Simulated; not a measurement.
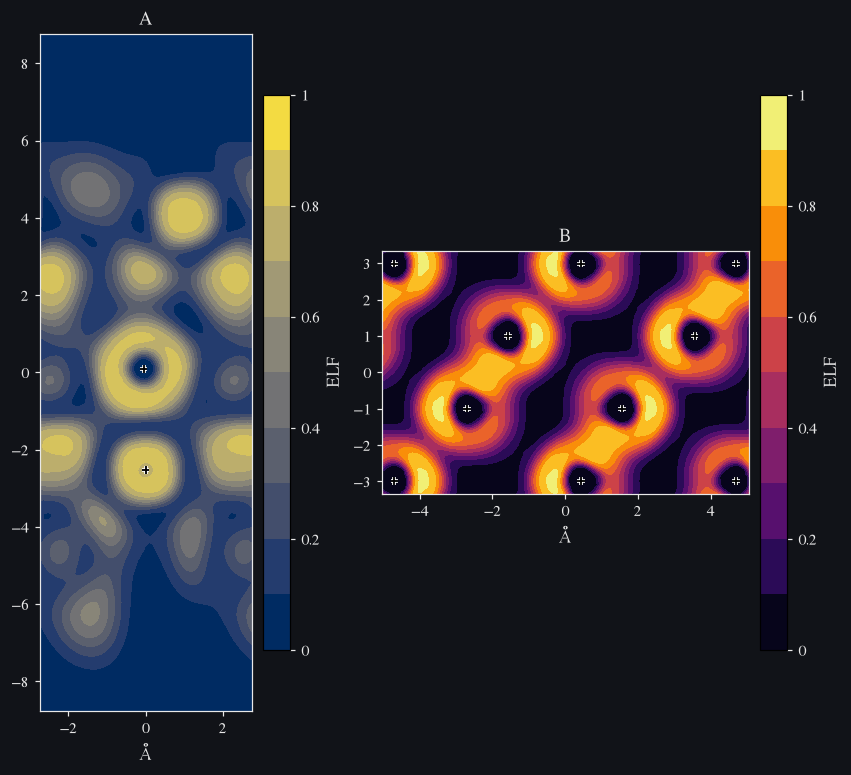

The ELF of 2 systems, each on a plane through atoms (crosses mark nuclei in the plane).

All numbers below come from DFT PBEsol, scalar-relativistic, plane waves, PAW.

System 1: P, the (110) plane of the conventional cell. Space group R-3m; a cell that goes back to a database of computed crystals (as listed there, or changed since), not necessarily the ambient phase; not relaxed (largest force 0.3 eV/Å).

```cif
data_structure
_symmetry_space_group_name_H-M 'P 1'
_symmetry_Int_Tables_number 1
_cell_length_a 3.4515
_cell_length_b 3.4515
_cell_length_c 9.3890
_cell_angle_alpha 90.000
_cell_angle_beta 90.000
_cell_angle_gamma 120.000
_cell_volume 96.86
loop_
_atom_site_label
_atom_site_type_symbol
_atom_site_fract_x
_atom_site_fract_y
_atom_site_fract_z
_atom_site_occupancy
P1 P 0.00000 0.00000 0.22708 1
P2 P 0.66667 0.33333 0.56041 1
P3 P 0.33333 0.66667 0.89375 1
P4 P 0.66667 0.33333 0.10625 1
P5 P 0.33333 0.66667 0.43959 1
P6 P 0.00000 0.00000 0.77292 1
```

System 2: HfS (slab), the (100) plane of the calculation cell, a cut from vacuum to vacuum. 

Match each panel to its system.

Panel A is system 2, HfS: the plane holds Hf and S. Panel B is system 1, P: the plane holds P. P–P (2.29 Å): the ELF peaks at about 0.90 between the atoms.

Wall-clock times: PBEsol single point (2 atoms), 5.9 s on one thread of AMD EPYC 9R45 (Zen 5); PBEsol relaxation (10 atoms), 24 min on one thread of Intel Xeon at 2.7 GHz. Launch command: `dft run input.yaml --threads 1 --pin off --max-ram 2560MiB --backend cpu --events-out ev --progress --plain --runs-dir out`. Each time covers all that its run computed. The hosts were shared, so the times are rough. The program was a development build.
